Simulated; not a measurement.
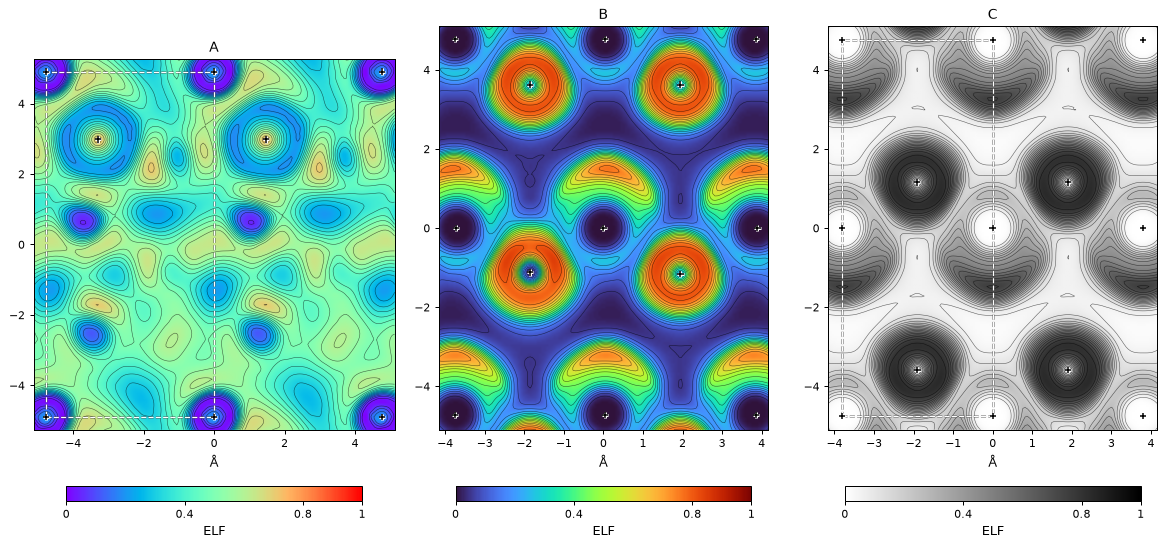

The ELF of 3 systems, each on a plane through atoms (crosses mark nuclei in the plane).

Computed with DFT PBEsol, scalar-relativistic, plane waves, PAW.

System 1: Al3Ni, the (110) plane of the conventional cell. Space group Pnma; a structure from a database of computed crystals, not necessarily the ambient phase; computed without spin polarisation.

```
Al Ni
1.0
     6.55891    0.00000    0.00000
     0.00000    7.30434    0.00000
     0.00000    0.00000    4.77057
Al Ni
12 4
Direct
  0.01038 0.25000 0.91571
  0.17132 0.44390 0.36380
  0.17132 0.05610 0.36380
  0.32868 0.55610 0.86380
  0.67132 0.44390 0.13620
  0.82868 0.94390 0.63620
  0.67132 0.05610 0.13620
  0.82868 0.55610 0.63620
  0.32868 0.94390 0.86380
  0.51038 0.25000 0.58429
  0.98962 0.75000 0.08429
  0.48962 0.75000 0.41571
  0.87108 0.25000 0.44428
  0.37108 0.25000 0.05572
  0.12892 0.75000 0.55572
  0.62892 0.75000 0.94428
```

System 2: Sn16NO15 (cell with a defect), the (100) plane of the calculation cell. Computed without spin polarisation.

```yaml
crystal:
  lattice:
    - [5.38091, 5.38095, 0.00000]
    - [5.38091, -5.38095, 0.00000]
    - [0.00000, 0.00000, -9.49482]
  atoms:
    - { symbol: Sn, position: [0.00019, 0.49998, 0.99902] }
    - { symbol: Sn, position: [0.49986, 0.49998, 0.99902] }
    - { symbol: Sn, position: [0.00016, 0.99997, 0.00014] }
    - { symbol: Sn, position: [0.49988, 0.99997, 0.00014] }
    - { symbol: Sn, position: [0.49424, 0.00002, 0.50328] }
    - { symbol: Sn, position: [0.00574, 0.00002, 0.50327] }
    - { symbol: Sn, position: [0.50082, 0.50002, 0.50074] }
    - { symbol: Sn, position: [0.99914, 0.50002, 0.50074] }
    - { symbol: Sn, position: [0.24998, 0.24426, 0.73973] }
    - { symbol: Sn, position: [0.74998, 0.25086, 0.74226] }
    - { symbol: Sn, position: [0.24998, 0.75576, 0.73972] }
    - { symbol: Sn, position: [0.74998, 0.74918, 0.74226] }
    - { symbol: Sn, position: [0.25003, 0.24984, 0.24286] }
    - { symbol: Sn, position: [0.75002, 0.24981, 0.24398] }
    - { symbol: Sn, position: [0.25003, 0.75012, 0.24286] }
    - { symbol: Sn, position: [0.75002, 0.75014, 0.24398] }
    - { symbol: N, position: [0.24999, 0.00001, 0.62150] }
    - { symbol: O, position: [0.74997, 0.00003, 0.62568] }
    - { symbol: O, position: [0.24997, 0.50003, 0.61732] }
    - { symbol: O, position: [0.74999, 0.50001, 0.62150] }
    - { symbol: O, position: [0.25002, 0.49999, 0.12175] }
    - { symbol: O, position: [0.75001, 0.49999, 0.12150] }
    - { symbol: O, position: [0.25002, 0.99998, 0.12150] }
    - { symbol: O, position: [0.75001, 0.99998, 0.12125] }
    - { symbol: O, position: [0.50531, 0.25538, 0.62151] }
    - { symbol: O, position: [0.99465, 0.25535, 0.62150] }
    - { symbol: O, position: [0.50534, 0.74466, 0.62150] }
    - { symbol: O, position: [0.99462, 0.74469, 0.62149] }
    - { symbol: O, position: [0.00024, 0.24976, 0.12150] }
    - { symbol: O, position: [0.49979, 0.24976, 0.12149] }
    - { symbol: O, position: [0.00024, 0.75021, 0.12151] }
    - { symbol: O, position: [0.49980, 0.75020, 0.12150] }
```

System 3: SnO, the (010) plane of the calculation cell. Space group Cmce.

Q: Match each panel to its system.

A: Panel A is system 1, Al3Ni: the plane holds Al and Ni. Al–Ni (2.43 Å): the ELF peaks at about 0.65 between the atoms. Panel B is system 2, Sn16NO15: the plane holds Sn, N and O. Sn–N (2.17 Å): the ELF peaks at about 0.85 in the valence shell of N, 0.7 Å from its nucleus, and is about 0.35 at the midpoint. Panel C is system 3, SnO: the plane holds Sn and O. Sn–O (2.22 Å): the ELF peaks at about 0.85 in the valence shell of O, 0.6 Å from its nucleus, and is about 0.20 at the midpoint: no shared electron pair shows on this line.

Wall time of the runs: PBEsol single point (16 atoms), 43 s on 4 threads of AMD EPYC 7R43 (Zen 3); PBEsol cell relaxation (8 atoms), 4.5 min on 2 threads of Intel Xeon at 2.5 GHz (Skylake/Cascade Lake); PBEsol relaxation (32 atoms), 6.7 min on 4 threads of Intel Xeon Platinum 8488C (Sapphire Rapids). Launch command of the longest: `dft run input.yaml --threads 4 --pin off --max-ram 10240MiB --backend cpu --events-out ev --progress --plain --runs-dir out`. Each time covers all that its run computed. The hosts were shared with other jobs. The program was a development build.
